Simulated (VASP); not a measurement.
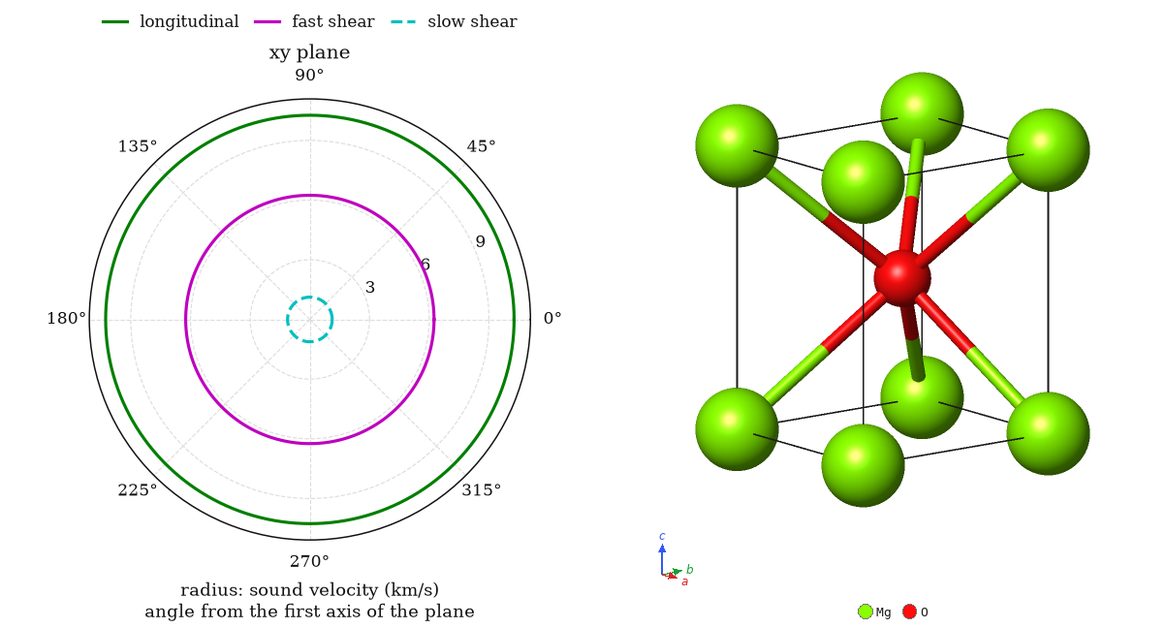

Caption: Sound velocities against the direction of travel in the xy plane, from the elastic constants and the density for MgO, space group P-6m2 (No. 187). The cell is drawn beside the plot.

The cell shown is the relaxed one, at which the result was read.

Along x the longitudinal wave runs at 10.26 km/s and the transverse ones at 6.24 and 1.12 km/s; along y the longitudinal wave runs at 10.26 km/s and the transverse ones at 6.24 and 1.12 km/s; along z the longitudinal wave runs at 13.21 km/s and the transverse ones at 1.12 and 1.12 km/s; along x + y they run at 10.26, 6.24 and 1.12 km/s (density 3.49 g/cm³). Over all directions E runs from 17.2 to 605.9 GPa, a ratio of 35, a strong anisotropy; the crystal is close to a mechanical instability, so the softest values aren't well resolved. E is 342.4 GPa along x, 342.4 GPa along y and 605.9 GPa along z, and 19.2 GPa along the body diagonal x + y + z. The Hill averages are K = 157.3 GPa and G = 63.4 GPa; K/G = 2.48.

Calculation (VASP 6.6.1): plane-wave DFT, no spin polarisation; elastic constants in Voigt order on the axes of the given cell. Level: r2SCAN.

- k mesh: 7×7×7
- occupations: Gaussian
- smearing width: 0.05 eV
- potentials: VASP PAW PBE potentials, recommended
- wave cutoff: 600 eV
- read at: relaxed cell

Starting cell:
```yaml
crystal:
  lattice:
    - [2.89352, 0.00000, 0.00000]
    - [-1.44676, 2.50586, 0.00000]
    - [0.00000, 0.00000, 2.64160]
  atoms:
    - { symbol: Mg, position: [0.00000, 0.00000, 0.00000] }
    - { symbol: O, position: [0.33333, 0.66667, 0.50000] }
```

Run time: the r2SCAN elastic-constant run behind this (2 atoms in its input) took 13 min of wall time on one MPI rank of Intel Xeon Platinum 8488C (Sapphire Rapids). The command was `mpirun -np 1 vasp_std > vasp.out`. The host was shared with other jobs.
